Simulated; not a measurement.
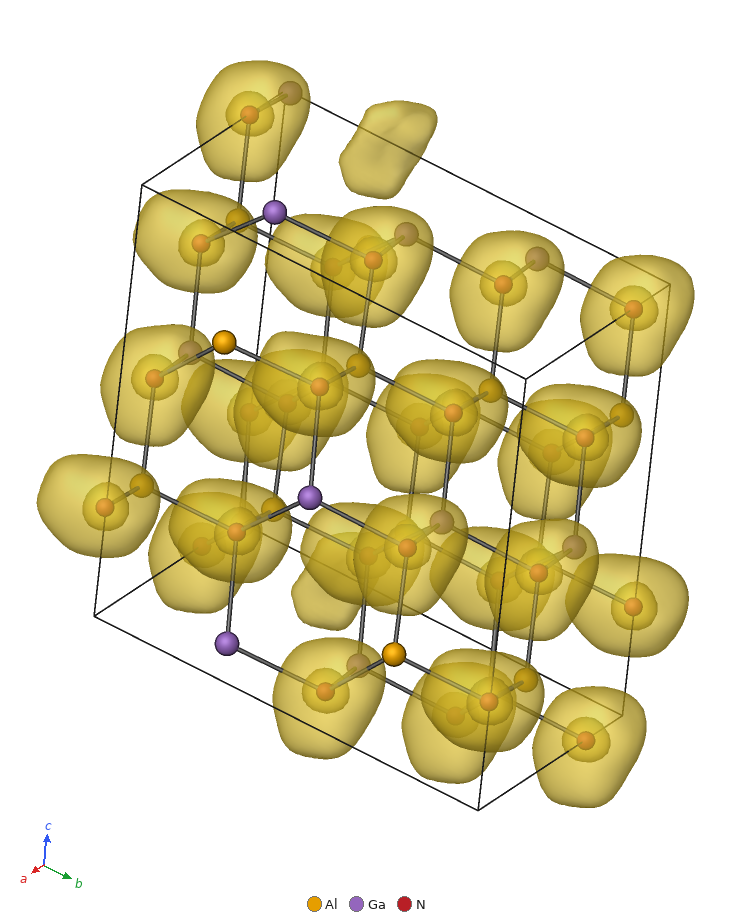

*Al$_{8}$Ga$_{8}$N$_{15}$ (cell with a defect). Isosurface of the electron localisation function at 0.65 (yellow), seen slightly off an axis. Only the valence region is drawn (cores and ρ < 0.01 e/Å³ removed). Sticks mark near contacts.*

The program warned that a starting moment wasn't kept; spin-polarised, but the moments vanished.

These are results of DFT PBE, scalar-relativistic, plane waves, PAW, not measurements.

Core electrons are frozen (PAW), and the valence fields are smoothed inside the atomic spheres.

Input

```
crystal:
  lattice:
    - [6.3365469518, 0.0, -4.4631407588]
    - [-6.3365469518, 0.0, -4.4631407588]
    - [0.0, 6.3365469518, 4.4631407588]
  atoms:
    - { symbol: Al, position: [0.25, 0.5, 0.25], spin: 0.25 }
    - { symbol: Al, position: [0.0, 0.25, 0.75], spin: 0.25 }
    - { symbol: Al, position: [0.5, 0.25, 0.25] }
    - { symbol: Al, position: [0.0, 0.75, 0.25] }
    - { symbol: Al, position: [0.75, 0.5, 0.75] }
    - { symbol: Al, position: [0.25, 0.0, 0.75] }
    - { symbol: Al, position: [0.75, 0.0, 0.25] }
    - { symbol: Al, position: [0.5, 0.75, 0.75] }
    - { symbol: Ga, position: [0.0, 0.0, 0.0], spin: 0.25 }
    - { symbol: Ga, position: [0.75, 0.75, 0.5] }
    - { symbol: Ga, position: [0.25, 0.75, 0.0] }
    - { symbol: Ga, position: [0.75, 0.25, 0.0], spin: 0.25 }
    - { symbol: Ga, position: [0.5, 0.0, 0.5] }
    - { symbol: Ga, position: [0.0, 0.5, 0.5] }
    - { symbol: Ga, position: [0.5, 0.5, 0.0] }
    - { symbol: Ga, position: [0.25, 0.25, 0.5] }
    - { symbol: "N", position: [0.7558625419, 0.0058625419, 0.5] }
    - { symbol: "N", position: [0.2558625419, 0.0058625419, 0.0] }
    - { symbol: "N", position: [0.7558625419, 0.5058625419, 0.0] }
    - { symbol: "N", position: [0.5058625419, 0.2558625419, 0.5] }
    - { symbol: "N", position: [0.0058625419, 0.7558625419, 0.5] }
    - { symbol: "N", position: [0.5058625419, 0.7558625419, 0.0] }
    - { symbol: "N", position: [0.2558625419, 0.5058625419, 0.5] }
    - { symbol: "N", position: [0.2441374581, 0.7441374581, 0.25] }
    - { symbol: "N", position: [0.9941374581, 0.4941374581, 0.75] }
    - { symbol: "N", position: [0.4941374581, 0.4941374581, 0.25] }
    - { symbol: "N", position: [0.9941374581, 0.9941374581, 0.25] }
    - { symbol: "N", position: [0.7441374581, 0.7441374581, 0.75] }
    - { symbol: "N", position: [0.2441374581, 0.2441374581, 0.75] }
    - { symbol: "N", position: [0.7441374581, 0.2441374581, 0.25] }
    - { symbol: "N", position: [0.4941374581, 0.9941374581, 0.75] }
  host:
    lattice:
      - [3.1682734759, 0.0, 0.0]
      - [0.0, 3.1682734759, 0.0]
      - [0.0, 0.0, 4.4631407588]
    atoms:
      - { symbol: Al, position: [0.5, 0.5, 0.5] }
      - { symbol: Ga, position: [0.0, 0.0, 0.0] }
      - { symbol: "N", position: [0.5, 0.0, 0.7382749162] }
      - { symbol: "N", position: [0.0, 0.5, 0.2617250838] }
basis:
  ecutwfc: 420
  xc_grid: 2
kpoints:
  mp_grid: { grid: [2, 2, 2], shift: [0.5, 0.5, 0.5] }
hamiltonian:
  xc: pbe
scf:
  occupations: { method: gaussian, width: 0.01 }
output:
  forces: true
  stress: false
  eigenvalues: true
  populations: true
  charged_corrections:
    defect_position: [0.00586254, 0.25586254, 0.0]
    epsilon: [[9.6244, 0.0, 0.0], [0.0, 9.6244, 0.0], [0.0, 0.0, 9.6691]]
  write_density: true
  write_potential: true
  elf: true
  volumetric_format: npy
magnetization:
  spin_polarized: true
relax:
  adjacent_minimum: "off"
  f_tol: 0.025
  max_steps: 45
```

Launched as:

```sh
dft run input.yaml --threads 4 --pin off --max-ram 6144MiB --backend cpu --events-out ev --progress --plain --runs-dir out
```

The fields are those of the relaxed geometry.

> Identify the bonds, lone pairs and shells in this picture.

The ELF exceeds this value in 15 regions on N in which the atom's valence shell and bonds are merged and one pocket between the atoms, centred on no nucleus (multi-centre or interstitial), counted in one cell of 31 atoms. Regions shared between cells count once.

Values along some short contacts:
Al–N (1.88 Å): the ELF peaks at about 0.90 between the atoms; a shared but strongly polarised pair. Ga–N (1.95 Å): the ELF peaks at about 0.85 in the valence shell of N, 0.7 Å from its nucleus, and is about 0.45 at the midpoint.

Cost: the PBE relaxation behind this (31 atoms in its input) needed 64 s of wall time on 4 threads of Intel Xeon Platinum 8581C (Emerald Rapids), with a peak memory of 1.3 GiB. The machine was shared, so the time is rough. The program was a development build.
